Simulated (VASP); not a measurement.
## Li2S: 7 runs along one coordinate

System: Li2S (Fm-3m, 3 atoms in the cell).
Method: Kohn-Sham DFT of a periodic cell, PBE, VASP PAW PBE potentials, recommended, no spin polarisation (VASP 6.6.1).

The 7 runs differ only in the geometry, by an even scaling of the cell at fixed fractional positions. The structure derives from an entry of the Crystallography Open Database.

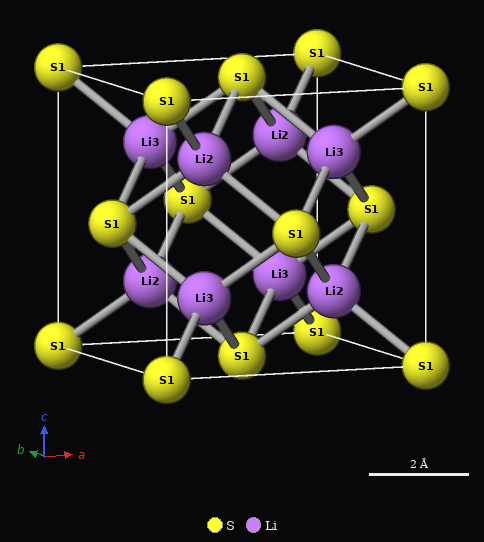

Figure 1. The structure of run 4 (ball-and-stick view of the cell 4 times as large as that of the calculation, set on its symmetry axes, seen slightly off an axis; atoms are numbered from 1 in the order of the input).

## INCAR of run 4
```
SYSTEM = Li2S
ALGO = Normal ; EDIFF = 1E-7
ENCUT = 520 ; GGA = PE
ISIF = 2 ; ISMEAR = -1
LASPH = .True. ; LCHARG = .False.
LREAL = .False. ; LWAVE = .False.
NBANDS = 13 ; NELM = 100
PREC = Accurate ; SIGMA = 0.05
```

## KPOINTS of run 4
```
k-points
0
Gamma
  8 8 8
  0 0 0
```

## POSCAR of run 4
```
Li2S
1.0
    0.0000000000      2.8445000000      2.8445000000
    2.8445000000      0.0000000000      2.8445000000
    2.8445000000      2.8445000000      0.0000000000
S Li
1 2
Direct
    0.0000000000      0.0000000000      0.0000000000
    0.7500000000      0.7500000000      0.7500000000
    0.2500000000      0.2500000000      0.2500000000
```

Command:
```bash
cat potpaw_PBE.64/S/POTCAR potpaw_PBE.64/Li_sv/POTCAR > POTCAR
mpirun -np 1 vasp_std > vasp.out
```

Lattice vectors (Å) and fractional positions of run 4:
```
   0.000000    2.844500    2.844500
   2.844500    0.000000    2.844500
   2.844500    2.844500    0.000000
S   0.000000  0.000000  0.000000
Li  0.750000  0.750000  0.750000
Li  0.250000  0.250000  0.250000
```

Run 3 has the same physical settings and fractional positions; its lattice vectors (Å) are:
```
   0.000000    2.825409    2.825409
   2.825409    0.000000    2.825409
   2.825409    2.825409    0.000000
```

## Results, with one run withheld

```tsv
run	volume per atom (Å³)	free energy per atom, from the lowest run given (meV)	pressure (GPa)	gap on the mesh (eV)
1	14.423	10.30	3.20	3.34
2	14.730	4.97	2.13	3.36
3	15.037	?	?	?
4	15.344	0.00	0.27	3.39
5	15.650	0.03	−0.53	3.40
6	15.957	1.54	−1.25	3.41
7	16.264	4.37	−1.91	3.42
```

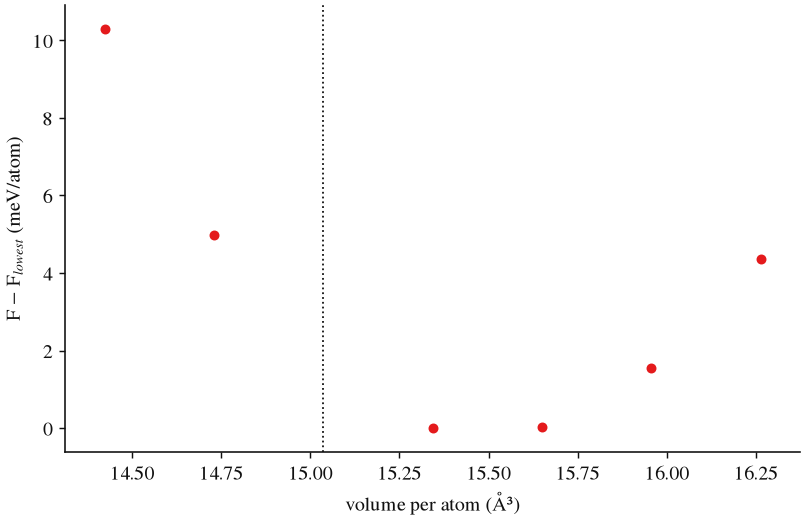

Figure 2. Free energy per atom of the runs given; the dotted line marks run 3.

Fit the runs given and predict run 3.

A cubic polynomial in V^(−2/3) (the Birch–Murnaghan form), fitted to the 6 runs given, misses them by at most 0.01 meV per atom. With x = V^(−2/3) − 0.16175 Å⁻², it reads F = −0.0582 + 281.22 x + 1.7087e+05 x² − 1.04e+05 x³ (meV per atom). At run 3 it gives 1.59 meV per atom, and the run itself gives 1.59. The slope of the fit gives a pressure −dF/dV of 1.28 GPa there, and the run prints 1.15 GPa. The two needn't agree exactly: the fit is approximate, and the printed stress carries an error of its own. The fit has its minimum at 15.490 Å³ per atom, where V d²F/dV² gives 40.7 GPa: the bulk modulus at this level, since symmetry fixes the shape and the positions. The gap on the mesh goes, without turning, from 3.34 eV in run 1 to 3.42 eV in run 7; run 3 has 3.37 eV. These are gaps of this functional on this mesh, which can miss the band edges; they aren't the measured gap.

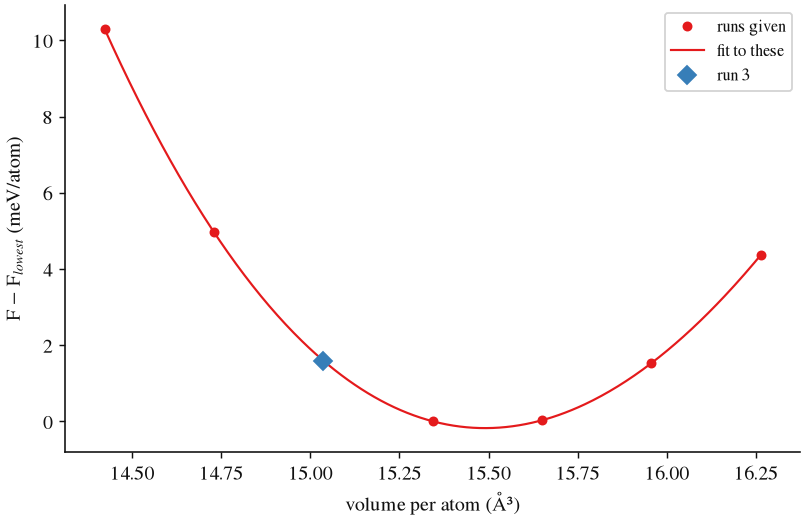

Figure 3. The fit and the withheld run.

## OSZICAR and lines of OUTCAR (run 3)
```
N       E                     dE             d eps       ncg     rms          rms(c)
DAV:   1     0.458198323262E+02    0.45820E+02   -0.53511E+03   754   0.896E+02
DAV:   2    -0.481335594273E+01   -0.50633E+02   -0.48664E+02   930   0.194E+02
DAV:   3    -0.121436166621E+02   -0.73303E+01   -0.72771E+01  1431   0.469E+01
DAV:   4    -0.122883679189E+02   -0.14475E+00   -0.14471E+00   995   0.975E+00
DAV:   5    -0.122916173925E+02   -0.32495E-02   -0.32493E-02  1190   0.118E+00    0.393E+00
DAV:   6    -0.119964956166E+02    0.29512E+00   -0.49345E-01   893   0.281E+00    0.296E+00
DAV:   7    -0.119803715401E+02    0.16124E-01   -0.13774E-01  1070   0.166E+00    0.183E+00
DAV:   8    -0.119911464401E+02   -0.10775E-01   -0.28191E-02   985   0.914E-01    0.785E-01
DAV:   9    -0.119906049480E+02    0.54149E-03   -0.88800E-04  1052   0.177E-01    0.481E-01
DAV:  10    -0.119907705611E+02   -0.16561E-03   -0.14050E-03   859   0.185E-01    0.276E-01
DAV:  11    -0.119907541190E+02    0.16442E-04   -0.87942E-05  1104   0.617E-02    0.976E-02
DAV:  12    -0.119907562453E+02   -0.21263E-05   -0.24511E-06   959   0.120E-02    0.714E-02
DAV:  13    -0.119907587314E+02   -0.24862E-05   -0.97164E-06   938   0.157E-02    0.232E-03
DAV:  14    -0.119907587374E+02   -0.60317E-08   -0.54452E-07   985   0.597E-03
   1 F= -.11990759E+02 E0= -.11990759E+02  d E =-.378673E-11
[... from OUTCAR:]
  free energy    TOTEN  =       -11.99075874 eV
  energy without entropy =      -11.99075874  energy(sigma->0) =      -11.99075874
 E-fermi :   2.7672     XC(G=0):  -8.6017     alpha+bet :-11.1689
  free  energy   TOTEN  =       -11.9907587374 eV
  energy  without entropy=      -11.9907587374  energy(sigma->0) =      -11.99075874
```

Wall time of the runs with 3 atoms in the input: PBE single point, 25 s; PBE equation of state (6 runs), 25 to 32 s each. They ran on one MPI rank of AMD EPYC 7R13 (Zen 3). This isn't a like-for-like benchmark. The hosts were shared with other jobs, which can slow a run.
